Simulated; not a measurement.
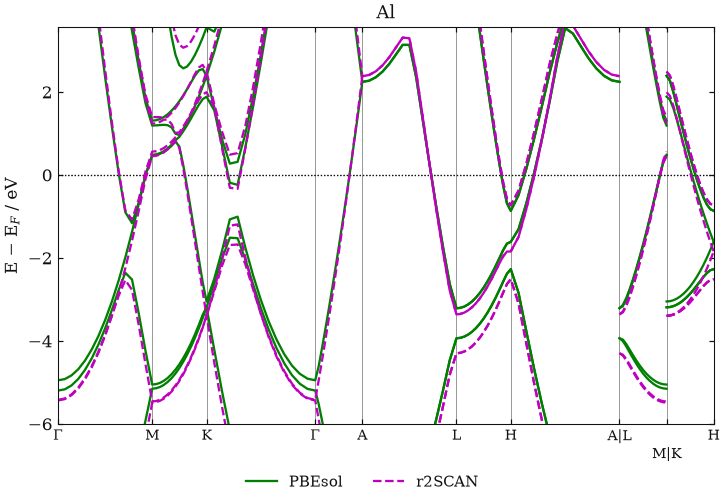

Band structures of hcp Al, space group P6_3/mmc, 2 atoms in the cell (a = 2.812 Å, c = 4.867 Å (hexagonal axes)), by two methods on the same cell. Each is counted from its own Fermi level.

How do the methods compare?

Answer. Both give a metal. Levels within 1 eV of the Fermi level in either run differ by 0.09 eV on average and by 0.22 eV at most (between K and Γ). Filled levels 1 to 5 eV under it lie 0.25 eV deeper on average in r2SCAN than in PBEsol.

Settings. PBEsol: built-in PAW, no spin polarisation, no spin-orbit coupling, 6×6×3 k mesh, 420 eV cutoff, Fermi-Dirac smearing of 0.05 eV. r2SCAN: built-in PAW, no spin polarisation, no spin-orbit coupling, 6×6×3 k mesh, 500 eV cutoff, Fermi-Dirac smearing of 0.05 eV.

The k mesh is coarse, so the values aren't converged. The PAW data sets were made with another functional. This isn't the form of Al at room conditions, which is fcc.

Wall time of the runs with 2 atoms in the input: PBEsol band structure, 0.75 s; r2SCAN band structure, 1.5 s. They ran on 2 threads of Arm Neoverse V1. Each time covers all that its run computed. The hosts were shared, and the program was a development build.
